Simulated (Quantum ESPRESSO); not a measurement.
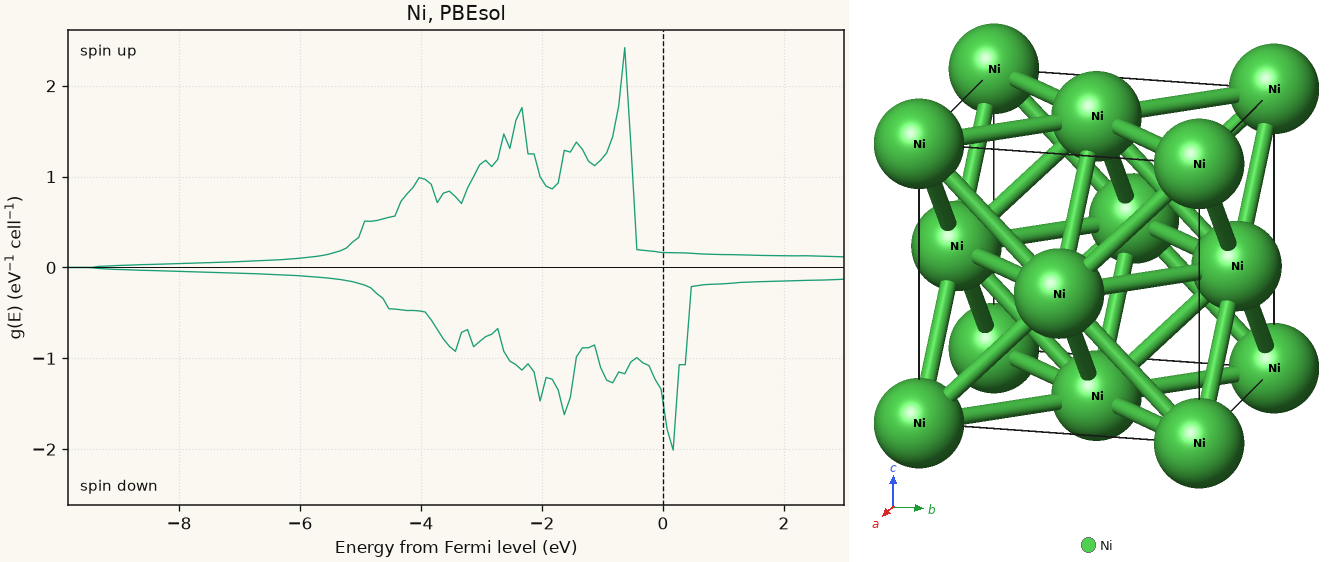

Density of states, beside the structure. Energies are counted from the Fermi level. Spin-down states are drawn negative.

The material is fcc Ni, space group Fm-3m (No. 225), 1 atom in the primitive cell; cubic a = 3.475 Å.

Method: PBEsol, GBRV 1.5 PBEsol, collinear spin, ferromagnetic start, no spin-orbit coupling, 11×11×11 k mesh in the self-consistent step, 612 eV cutoff, Fermi-Dirac smearing of 0.05 eV (Quantum ESPRESSO 7.5).

Metal or insulator, and how many states lie at the Fermi level?

Answer. It is a metal. The density of states at the Fermi level is about 1.7 per eV and cell (mean within 0.25 eV).

How spin-polarised are the states at the Fermi level?

Answer. At the Fermi level spin up gives about 0.17 and spin down about 1.5 states per eV, a polarisation (up − down)/(up + down) of about −0.8.

Is the cell magnetic? Give the net moment.

Answer. The two spin channels differ: the cell has a net moment of 0.6 μB, with spin up in the majority.

The density of states was taken with the optimised tetrahedron method. The run ends ferromagnetic, with 0.58 μB a cell. The k mesh is thin for a metal, so its Fermi level is uncertain. The k mesh is thin for a density of states, so fine features aren't converged.

Time and hardware: the Quantum ESPRESSO run behind this took 18 s of wall time on 2 MPI ranks of Arm Neoverse V2. The host was shared, so the time is rough.
